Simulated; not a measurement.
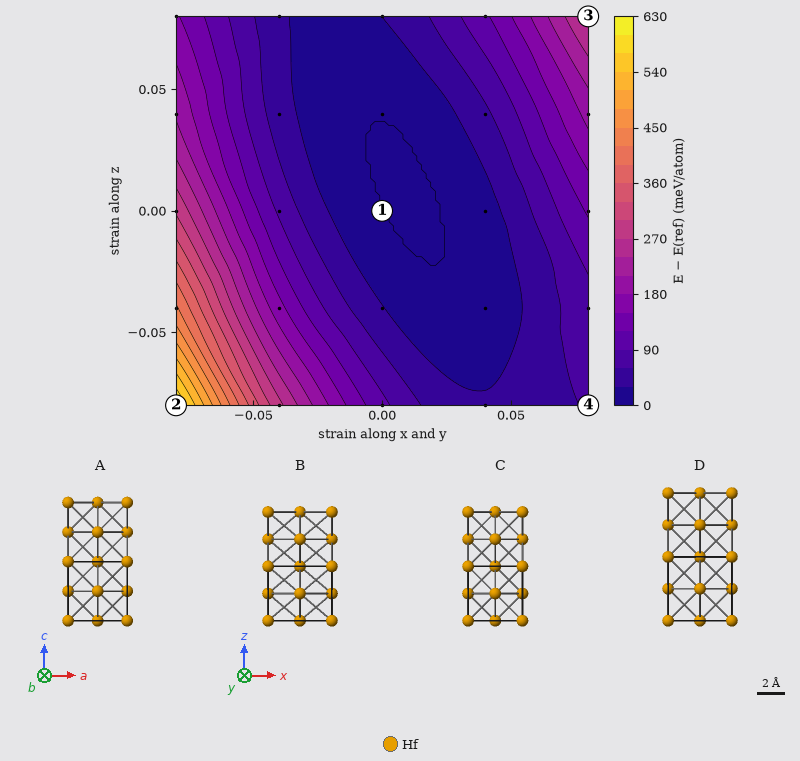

Energy scan for crystalline Hf (Fm-3m), in which the cell is strained equally along x and y and separately along z, with the atoms kept at their fractional coordinates. x, y and z are the Cartesian axes of the input. The map is interpolated between the computed points (dots). The frames are shuffled; each belongs to one numbered point. The picture is a ball-and-stick view of the conventional cell (4 times the calculation's cell), repeated 1 × 1 × 2 with one cell outlined, seen along the b axis. Lengths and directions refer to the drawn axes.

The calculation used DFT r2SCAN, scalar-relativistic, plane waves, PAW. Set-up: plane-wave cutoff 500 eV; k-point mesh 18 × 18 × 18; occupations gaussian; smearing width 0.15 eV; no spin polarisation. Energies (free energies at the smearing named) are counted from the cell as listed in its source, which wasn't relaxed.

### Which frame belongs to which numbered point?

Point 1 is frame A, at (0.000, 0.000) and 0 meV/atom; 2 is frame C, at (−0.080, −0.080) and 603 meV/atom; 3 is frame D, at (0.080, 0.080) and 279 meV/atom; 4 is frame B, at (0.080, −0.080) and 63 meV/atom. In pairs of (strain along x and y; strain along z): the lowest computed point lies at (0.000, 0.000) (0 meV/atom), the highest at (−0.080, −0.080) (603 meV/atom). The valley is tilted: raising the in-plane strain is made harder by raising the strain along z (cross term 0.68 of the geometric mean of the two curvatures). Over the ranges scanned the energy rises more along the first axis, the in-plane strain. The pressure runs from −15.5 GPa at (0.080, 0.080) to 44.0 GPa at (−0.080, −0.080).

Run times: 25 of the runs behind this (r2SCAN single point) took 8.4 to 39 s of wall time each (median 23 s), on one thread of Arm Neoverse V1. Launch command: `dft run input.yaml --threads 1 --pin off --max-ram 2560MiB --backend cpu --events-out ev --progress --plain --runs-dir out`. The hosts were shared with other jobs. The program was a development build.
